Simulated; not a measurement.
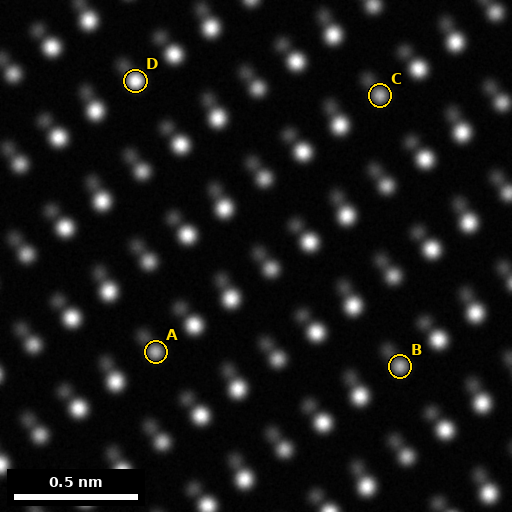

Dark-field STEM-like image of Cu₂SnS₃ (Cc, No. 9) along [011]. Simulation: incoherent imaging, intensity Z^1.7 per atom, probe width 0.50 Å, thin sample. The display is stretched by a gamma of 0.8; percentages refer to the linear signal. Shot noise was added.

The sample is 3 repeats (39.9 Å) thick. One point defect was put into the perfect crystal, without relaxing the atoms around it. Brightness is counted from the darkest point of the image. Host structure: coordinates from a relaxation with the program, DFT, PAW plane waves, r2scan.

**Which ringed column holds the defect, and does it scatter more or less than its equals?**

D; it scatters more. The column holds 6 atoms (Cu) through the sample, and one Cu atom is replaced by Au, so its peak rises to about 175 % of that of its equals.

Run time: the run behind this (12 atoms in its input) took 16 min of wall time on 2 threads of Arm Neoverse N1, with a peak memory of 1.2 GiB. The host was shared, and the program was a development build.
